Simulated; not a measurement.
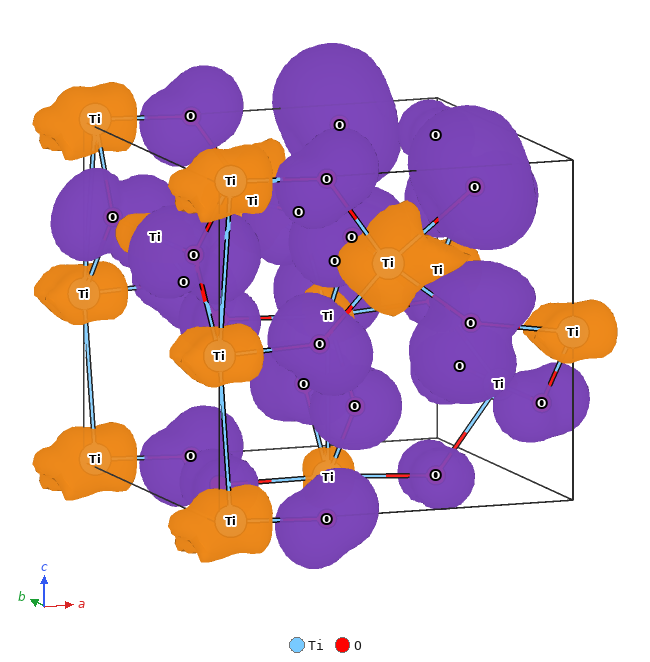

*Ti₇O₁₆ (cell charge −1, with a compensating background) (cell with a defect). Isosurfaces of the spin density at +0.008 (orange) and −0.008 e/Å³ (purple), seen slightly off an axis. Sticks mark near contacts.*

The SCF solution may not be the lowest one; PAW files of the earlier set (soft_1); spin-polarised.

All numbers below come from DFT PBE, scalar-relativistic, plane waves, PAW.

In a PAW calculation such maps are meaningful between the atoms, not at the nuclei.

Where is the spin, and how is it ordered?

Answer. The largest spin moments sit on O: −0.4 μB and −0.9 μB in one cell of 23 atoms, with smaller moments on other sites: O (up to −0.20 μB): parallel main moments (a ferromagnetic arrangement) in this solution. The cell of the calculation (23 atoms) carries 2.7 μB of net spin moment.

The PBE relaxation behind this (23 atoms in its input) took 3.9 min on 4 threads of Arm Neoverse V2, with a peak memory of 1.1 GiB. The host was shared, and the program was a development build.
